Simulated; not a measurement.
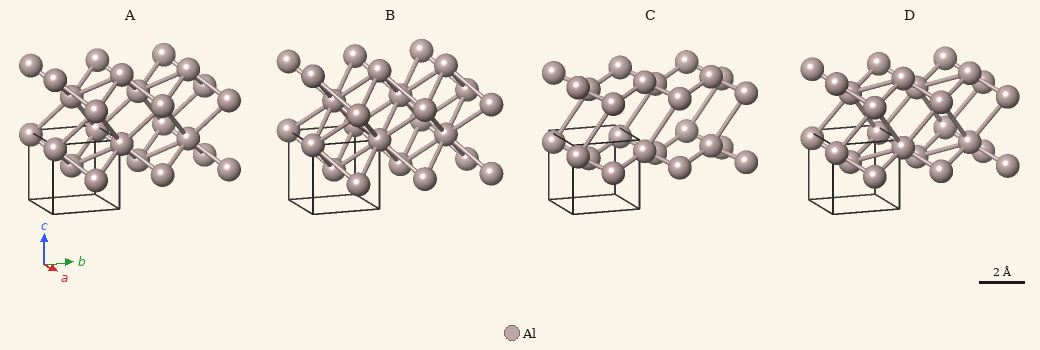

4 geometries from one relaxation of crystalline Al (set up in P-1), in shuffled order. The picture is a ball-and-stick view of the cell of the calculation, repeated 2 × 3 × 2 with one cell outlined, seen slightly off an axis.

Case: a zone-boundary wave of random shape, sigma 0.4 Å; relaxed back.

The calculation used an electronic-structure code, DFT r2SCAN, scalar-relativistic, plane waves, PAW. Settings: plane-wave cutoff 500 eV; k-point mesh 10 × 10 × 10; occupations gaussian; smearing width 0.15 eV; no spin polarisation; atoms relaxed in a fixed cell; force threshold 0.01 eV/Å; at most 80 steps.

Order the frames from highest to lowest energy.

Answer. C, D, A, B. They are steps 0, 1, 2, 5, at +6.937 eV per cell of the calculation, +2.488 eV per cell of the calculation, +0.556 eV per cell of the calculation relative to the last. The largest moves, 0.62 Å, are those of Al atoms. The cell doesn't change. Near-neighbour distances that change, for instance: Al–Al 3.907 → 2.762 Å, Al–Al 1.750 → 2.761 Å, Al–Al 3.759 → 2.762 Å, Al–Al 2.049 → 2.761 Å. New near contacts form: Al–Al (3.76 → 2.76 Å), Al–Al (3.91 → 2.76 Å). Bond angles that change, for instance: Al–Al–Al 113.9° → 70.5°, Al–Al–Al 129.7° → 109.5°, Al–Al–Al 128.1° → 109.5°. Within 0.06 Å the space group is C2/m at the start and Im-3m at the end; at a tighter tolerance it can be lower. After 4 accepted moves (5 points after the start) the energy has fallen by 6.937 eV per cell of the calculation. Largest force component: 10 eV/Å at the start, 0.0017 eV/Å at the end. 1 step only repeated the SCF at the same geometry. The run took 57 s on 1 thread of Oxide Virtual Turin-like Processor (Zen 5), with other jobs on the host, peak memory 0.56 GiB.
